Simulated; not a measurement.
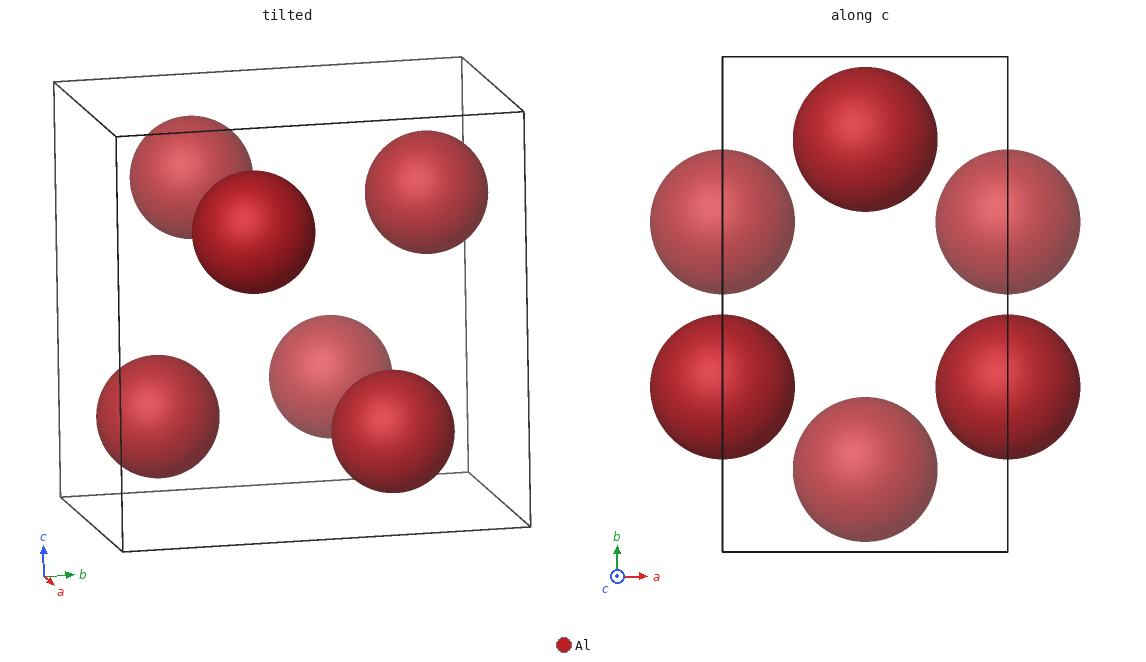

The structure above is drawn in spheres-only style and viewed slightly off an axis and along the c axis. Thin lines show the conventional unit cell, with boundary atoms drawn in all their periodic places.

### Count the atoms in the cell.

4 (aluminium), counting shared atoms by their share.

### Which of the Bravais lattices applies?

Base-centred monoclinic.

### State the space group and its number.

C2/c (No. 15), with Al on 4e.

The structure was taken from a structure listed in the Materials Project. The cell was then strained or its atoms displaced on purpose. It was run through an electronic-structure code as a DFT input.

The PBE+D3(BJ) single point behind this (2 atoms in its input) took 11 s of wall time on one thread of Intel Xeon at 2.7 GHz, with a peak memory of 0.54 GiB. The host was shared, so the time is rough. The program was a development build.
